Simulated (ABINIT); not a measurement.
## Run report: Ge, geometry relaxation (part 3 of 3)

Continued. System: Ge (P6₃/mmc, 4 atoms in the cell). Method: Kohn-Sham DFT of a periodic cell, PBE, spin-orbit coupling, unnamed-code PAW PBE default generated set, frozen core (ABINIT 10.8.3); cutoff 419.06 eV, 6×6×3 k-mesh, fermi-dirac of 0.05 eV. The structure derives from a Materials Project entry. The run did not end well.

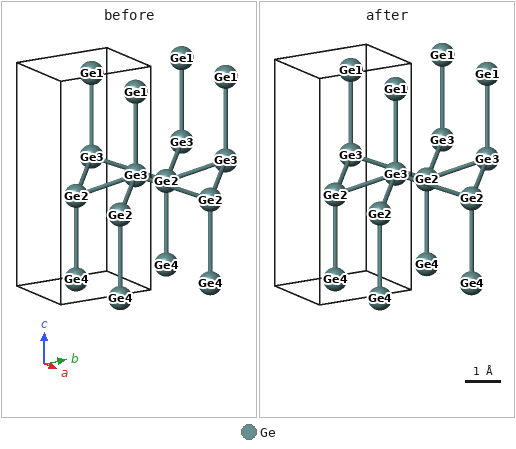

**Figure 1.** Before (left) and after (right) the relaxation, at one scale (ball-and-stick view of the cell of the calculation, repeated 2 × 2 × 1, seen slightly off an axis). The run was cut off at its time limit before it had confirmed the relaxation, so the last structure need not be the relaxed one. The atoms keep their places relative to the cell (all moves are under 0.005 Å). The drawn cell changes as follows: a = b 3.998 → 4.066 Å (+1.7 %), c 6.599 → 6.692 Å (+1.4 %); the volume changes by +4.9 %. Distances before and after: Ge1–Ge4 2.453 → 2.493 Å, Ge1–Ge3 2.469 → 2.506 Å. The space group stays P6_3/mmc (No. 194). After 4 geometry steps the energy has fallen by 10.3 meV per atom. Largest force component: 0.017 eV/Å at the start, 0.011 eV/Å at the end. (Atoms are counted from 1 in the order of the input.)

The run was set up as follows.

**Input file**
```
pp_dirpath "./"
pseudos "Ge.GGA_PBE-dft.xml"

acell 3.9975858431 3.9975858432 6.59937795 Angstrom
rprim
     1.0000000000     0.0000000000     0.0000000000
    -0.5000000000     0.8660254038     0.0000000000
     0.0000000000     0.0000000000     1.0000000000
ntypat 1
znucl 32
natom 4
typat 1 1 1 1
chkprim 0
chksymtnons 0
tolsym 1.0e-6
xred
            1/3            2/3   0.9370987500
            2/3            1/3   0.4370987500
            1/3            2/3   0.5629012500
            2/3            1/3   0.0629012500

ecut 15.4
pawecutdg 30.8
pawxcdev 0
pawovlp -1
ecutsm 0.5

kptopt 4
ngkpt 6 6 3
nshiftk 1
shiftk 0.0 0.0 0.0

ixc 11

nband 68
occopt 3
tsmear 0.05 eV

nspinor 2
nspden 1
pawspnorb 1

nstep 80
tolvrs 1.0e-10

iomode 3
prteig 0
prtebands 0
prtwf 0
prtden 0

ionmov 2
optcell 2
ntime 50
tolmxf 2.0e-5
dilatmx 1.08
```

Launched with:
```bash
abinit run.abi > log 2>&1
```

**Outcome**

```json
{"quantity": "outcome", "value": "stopped at the time limit"}
{"quantity": "space group (tolerance 0.01 Å)", "value": "P6₃/mmc (194)"}
{"quantity": "electrons treated", "value": "56"}
{"quantity": "free energy", "value": "−10402.9478 eV"}
{"quantity": "Fermi energy", "value": "3.590 eV"}
{"quantity": "gap on the k-point mesh", "value": "0.31 eV"}
{"quantity": "pressure", "value": "−0.04 GPa"}
{"quantity": "final volume", "value": "95.81 Å³"}
{"quantity": "largest force (length of the vector) at the end", "value": "0.011 eV/Å"}
{"quantity": "final cell", "value": "a = 4.066 Å, b = 4.066 Å, c = 6.692 Å, α = 90.00°, β = 90.00°, γ = 120.00°"}
{"quantity": "hardware", "value": "1 thread of Arm Neoverse V1, 24 GiB of memory available, shared host"}
```

**Diagnosis**

The run was cut off by its time limit, so the output is incomplete.
